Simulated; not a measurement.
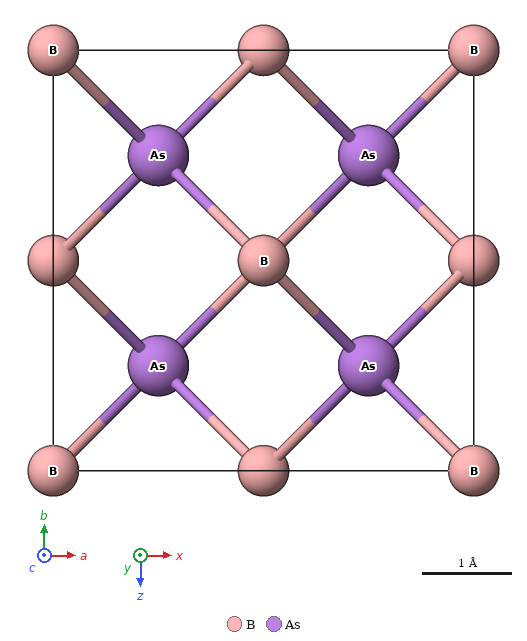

Energy scan for solid BAs (F-43m), in which the cell is strained along x alone, with the atoms kept at their fractional coordinates. x, y and z are the Cartesian axes of the input. The picture shows the reference cell. The picture is a ball-and-stick view of the conventional cell (4 times the calculation's cell), seen along the c axis. Lengths and directions refer to the drawn axes.

These are results of an electronic-structure code, DFT PBE, scalar-relativistic, plane waves, PAW, not measurements. Settings: plane-wave cutoff 420 eV; k-point mesh 10 × 10 × 10; occupations gaussian; smearing width 0.05 eV; no spin polarisation. Energies (free energies at the smearing named) are counted from the cell as listed in its source, which wasn't relaxed.

```
CELL_PARAMETERS angstrom
0.00000 2.38850 2.38850
2.38850 0.00000 2.38850
2.38850 2.38850 0.00000
ATOMIC_POSITIONS crystal
B 0.00000 0.00000 0.00000
As 0.75000 0.75000 0.75000
```

Q: Give the energy at each point (the strain: −0.040, −0.030, −0.020, −0.010, 0.000, 0.010, 0.020, 0.030, 0.035, 0.040).

A:
```csv
strain,energy change (meV/atom)
−0.040,29.1
−0.030,18.1
−0.020,9.6
−0.010,3.6
0.000,0.0
0.010,−1.2
0.020,0.0
0.030,3.4
0.035,6.0
0.040,9.1
```

The lowest computed point lies at the strain 0.01 (−1.2 meV/atom). At the ends of the scan the energy is 29.1 meV/atom (−0.04) and 9.1 meV/atom (0.04). The unrelaxed reference is under a pressure of 2.8 GPa, which tilts the curve. The distortion takes the space group from F-43m to I-4m2. At the strain −0.04 the cell of the drawing goes a 4.777 → 4.586 Å.

As a plot:

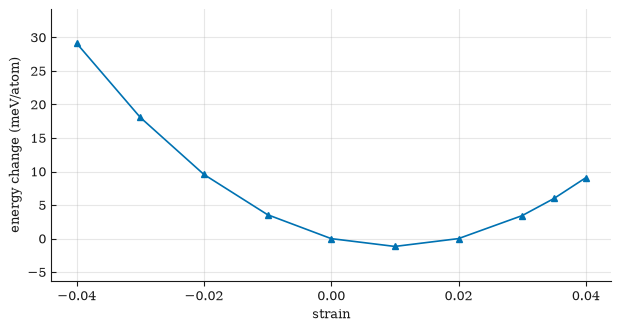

Time and hardware: 10 of the runs behind this (PBE single point; inputs of 2 atoms) needed 1.6 to 3.2 s of wall time each (median 1.7 s), on one thread of AMD EPYC (Zen 3) or Intel Xeon 6975P-C (Granite Rapids). Launch command: `dft run input.yaml --threads 1 --pin off --max-ram 2560MiB --backend cpu --events-out ev --progress --plain --runs-dir out`. The hosts were shared, and the program was a development build.
